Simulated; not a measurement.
System: a (100) slab cut from Ta₂O₅ (P2/m), ended by O planes, 21 atoms in the cell. Starting structure of the relaxation:

```
O Ta
1.0
     3.88604    0.00000    0.00000
     0.00000    6.84727    0.00000
     0.00000    0.00000   24.75530
O Ta
15 6
Direct
  0.00000 0.31847 0.30297
  0.50000 0.01156 0.32785
  0.00000 0.73854 0.35014
  0.50000 0.46551 0.37244
  0.00000 0.15861 0.39732
  0.00000 0.47749 0.45282
  0.50000 0.17059 0.47770
  0.00000 0.89756 0.50000
  0.50000 0.62454 0.52230
  0.00000 0.31763 0.54718
  0.00000 0.63652 0.60268
  0.50000 0.32961 0.62756
  0.00000 0.05659 0.64986
  0.50000 0.78356 0.67215
  0.00000 0.47666 0.69703
  0.00000 0.00643 0.32832
  0.00000 0.47064 0.37197
  0.00000 0.16546 0.47817
  0.00000 0.62966 0.52183
  0.00000 0.32448 0.62803
  0.00000 0.78869 0.67168
```

Computed with an electronic-structure code: DFT PBE, scalar-relativistic, plane waves, PAW, no spin polarisation, 7×4×1 k mesh, Gaussian smearing of 0.05 eV.

What does the potential across the slab give for the band edges against vacuum?

From the vacuum level at the right face the ionisation potential is 6.54 eV and the electron affinity 4.10 eV; the left face gives the same. The slab's gap, their difference before rounding, is 2.45 eV. The two vacuum levels agree, so the slab has no net dipole along its normal. The outermost atoms are 9.6 Å apart, which leaves 15.2 Å of vacuum in a cell 24.8 Å high.

Spin-orbit coupling is left out, which matters for Ta.

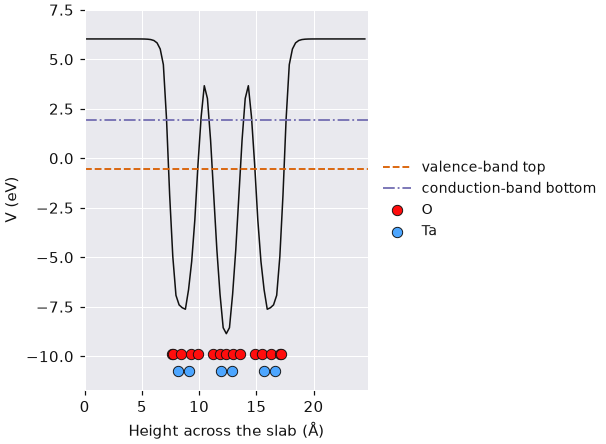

Plane-averaged electrostatic potential energy of an electron across the slab; circles at the bottom mark the heights of the atoms (positions after relaxation).

Run time: the PBE relaxation behind this (21 atoms in its input) took 6.4 min of wall time on 4 threads of Arm Neoverse V2, with a peak memory of 1.9 GiB. The command was `dft run input.yaml --threads 4 --pin off --max-ram 9216MiB --backend cpu --events-out ev --progress --plain --runs-dir out`. The host was shared, and the program was a development build.
